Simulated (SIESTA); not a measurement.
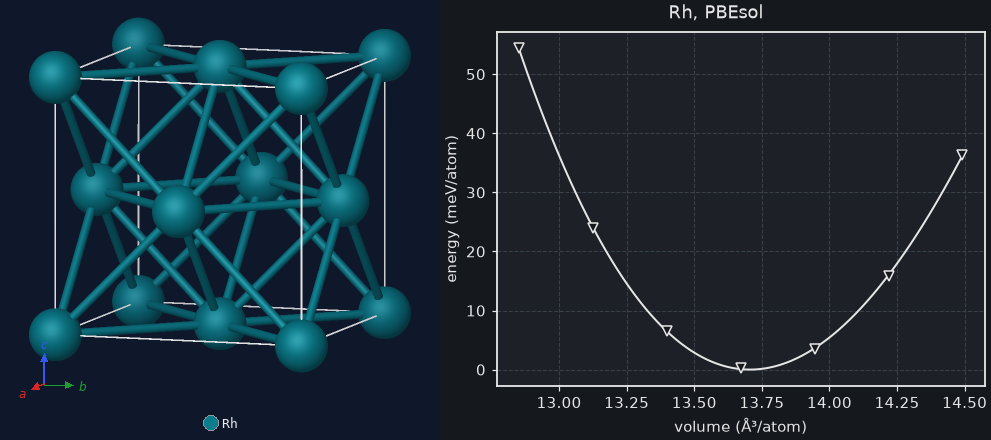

Plotted: energy against volume for Rh, space group Fm-3m (No. 225). The conventional cell is drawn beside the plot.

Starting cell:
```cif
data_structure
_symmetry_space_group_name_H-M 'P 1'
_symmetry_Int_Tables_number 1
_cell_length_a 2.6840
_cell_length_b 2.6840
_cell_length_c 2.6840
_cell_angle_alpha 60.000
_cell_angle_beta 60.000
_cell_angle_gamma 60.000
_cell_volume 13.67
loop_
_atom_site_label
_atom_site_type_symbol
_atom_site_fract_x
_atom_site_fract_y
_atom_site_fract_z
_atom_site_occupancy
Rh1 Rh 0.00000 0.00000 0.00000 1
```

How it was computed, with SIESTA 5.4.2: DFT in numerical atomic orbitals with pseudopotentials, no spin polarisation; energies at scaled volumes of the given cell, shape and fractions fixed, counted from the fit's minimum, third-order Birch-Murnaghan fit. Level: PBEsol.

```json
{"setting": "k mesh", "value": "12×12×12"}
{"setting": "occupations", "value": "Fermi–Dirac"}
{"setting": "smearing width", "value": "0.05 eV"}
{"setting": "potentials", "value": "PseudoDojo 0.4 standard, converted to PSML, two zetas on semicore shells"}
{"setting": "program settings", "value": "basis DZP, mesh cutoff 800 Ry"}
```

This calculation gives: equilibrium volume 13.71 Å³/atom and bulk modulus 288 GPa.

Now the level changes from PBEsol to LDA. Predict the effect.

The equilibrium volume falls from 13.71 to 13.43 Å³/atom (−2.0 %) and the bulk modulus rises from 288 to 307 GPa (+6.6 %).

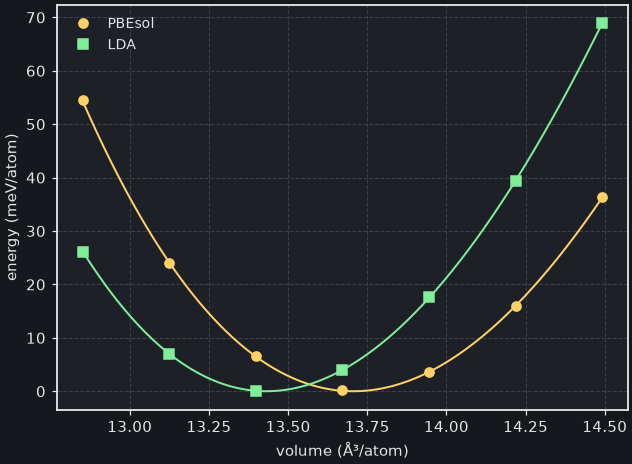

The two results together.

For both, limits of the calculation: mulliken charges mean little with such far-reaching orbitals.

V0 and the bulk modulus come from third-order Birch–Murnaghan fits.

Wall times: PBEsol single point (7 runs), 26 to 35 s each; LDA single point (7 runs), 31 to 42 s each; PBEsol equation of state, 3.6 min; LDA equation of state, 4.3 min. They ran on one thread of Arm Neoverse V1 or Arm Neoverse V2. The times give a sense of scale, and aren't a controlled comparison. The hosts were shared with other jobs, which can slow a run.
